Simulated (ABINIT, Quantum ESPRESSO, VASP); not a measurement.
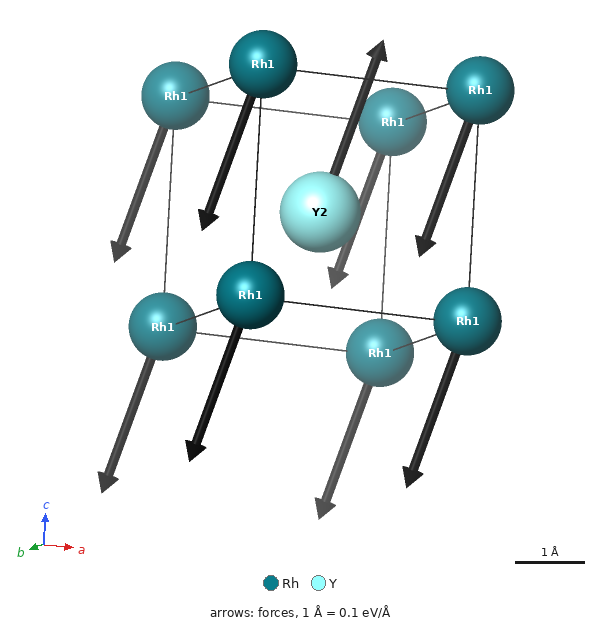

YRh (2 atoms) with its atoms moved off their places at random, by some hundredths of an ångström. The arrows are the forces from VASP (PBE potentials, release 64 Rh_pv, Y_sv). The parent cell is a structure as deposited in the Crystallography Open Database.

```
Rh Y
1.0
     3.40700    0.00000    0.00000
     0.00000    3.40700    0.00000
     0.00000    0.00000    3.40700
Rh Y
1 1
Direct
  0.99611 0.98688 0.00742
  0.49327 0.49269 0.49225
```

The same cell was run in three programs or potential sets. Alike in all runs: functional PBE; k mesh 8 × 8 × 8 on the run's cell of 2 atoms; occupations fermi-dirac, width 0.05 eV; no spin polarisation; no spin-orbit coupling. The table gives the Cartesian components of the force on Rh1; with the net force removed, that on Y2 is equal and opposite.

| program | Fx on Rh1 (eV/Å) | Fy on Rh1 (eV/Å) | Fz on Rh1 (eV/Å) |
| --- | --- | --- | --- |
| VASP (PBE potentials, release 64 Rh_pv, Y_sv) | -0.037 | 0.076 | -0.196 |
| ABINIT (JTH PAW PBE v2.0) | -0.035 | 0.075 | -0.196 |
| Quantum ESPRESSO (SSSP 1.3 efficiency) | ? | ? | ? |

> What does Quantum ESPRESSO (SSSP 1.3 efficiency) give?

(-0.036, 0.073, -0.190) eV/Å on Rh1. The medians of the other rows are -0.036, 0.075, -0.196 eV/Å.

> How well do the programs agree?

The size of the force spans 0.207 to 0.214 eV/Å. Against the median force vectors, the rows deviate by 0.001 eV/Å rms as a rule, and Quantum ESPRESSO (SSSP 1.3 efficiency) most, by 0.006 eV/Å. With one functional throughout, the spread comes from potentials, basis sets and numerical settings. Deviations count direction as well as size.

Wall time of the runs with 2 atoms in the input: PBE single point in Quantum ESPRESSO, 2 min on one thread of Arm Neoverse V1. The times give a sense of scale. The hosts were shared, so the times are rough. The version of Quantum ESPRESSO was 7.5.
